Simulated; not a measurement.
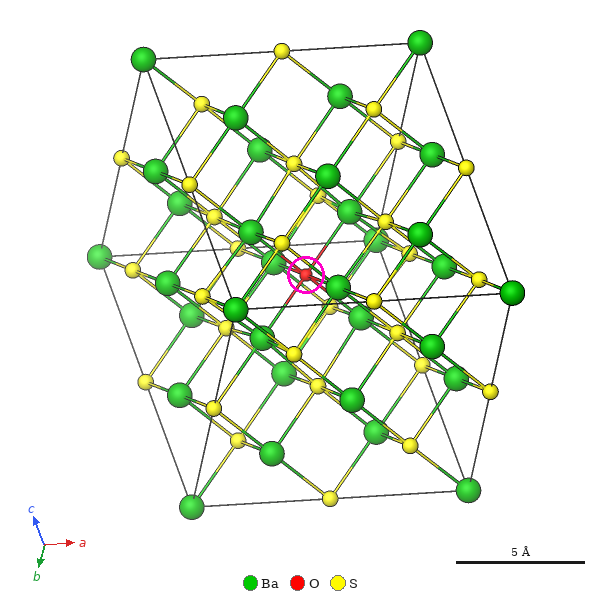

Structure drawing (ball-and-stick), viewed from a general direction. The parallelepiped is the supercell. The host is BaS, in a cell of 32 sites, and the cell is neutral. A ring marks the defect's site.

### Name the defect and give its surroundings.

Oxygen on a sulfur site (a substitutional impurity). It is bonded to six Ba in an octahedral arrangement at about 3.0 Å.

The atoms were relaxed in the host's cell with the program, DFT PBE, scalar-relativistic, plane waves, PAW.

Time and hardware: the PBE relaxation behind this (32 atoms in its input) took 42 s of wall time on 4 threads of Arm Neoverse V1, with a peak memory of 2.1 GiB. The machine was shared, so the time is rough. The program was a development build.
